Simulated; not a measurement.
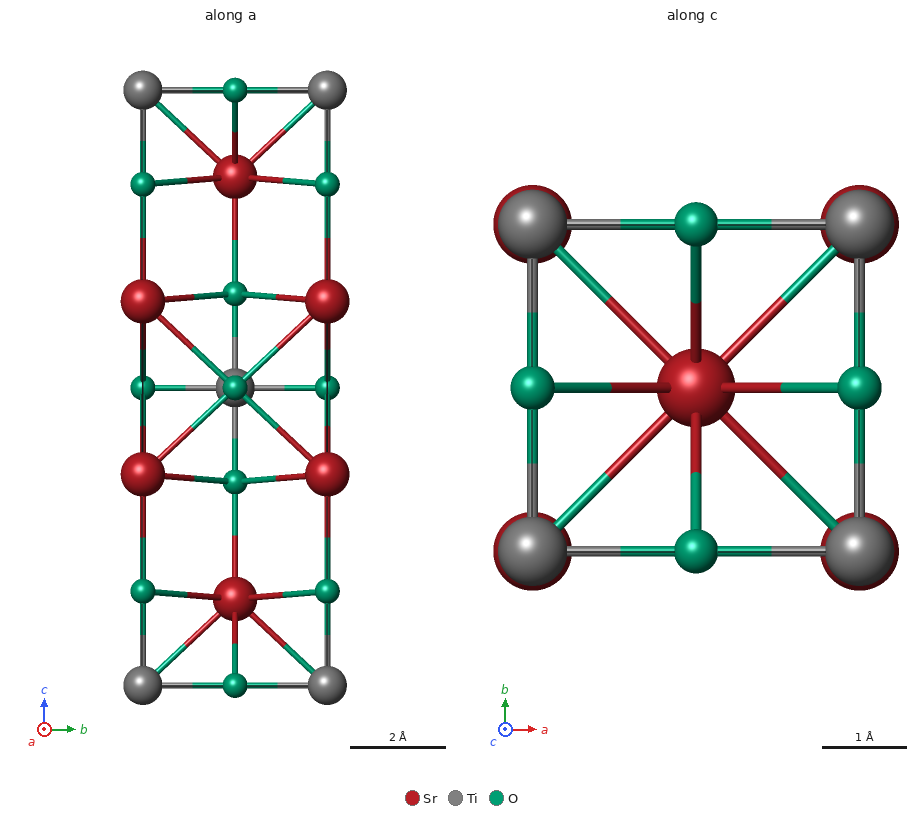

An orthographic ball-and-stick view of the structure, along the a axis and along the c axis. The parallelepiped is the conventional unit cell.

Sr$_{2}$TiO$_{4}$, space group I4/mmm (No. 139), a = 3.92 Å, b = 3.92 Å, c = 12.65 Å, α = 90.00°, β = 90.00°, γ = 90.00°.

Theory: DFT PBE, scalar-relativistic, plane waves, PAW. Numerical settings: a basis cut at 420 eV, k-points about 0.23 Å⁻¹ apart, Gaussian smearing of 0.02 eV, no spin polarisation.

Predict the gap.

A semiconductor at this level, with a gap of 1.99 eV on the k-mesh (the true edges may lie between mesh points, so the gap can be somewhat smaller).

The structure was taken from a structure listed in the Materials Project. A relaxation with DFT PBE, scalar-relativistic, plane waves, PAW gave the geometry drawn.

Timing: the PBE cell relaxation behind this (7 atoms in its input) took 96 s on one thread of Intel Xeon 6975P-C (Granite Rapids). The host was shared with other jobs. The program was a development build.
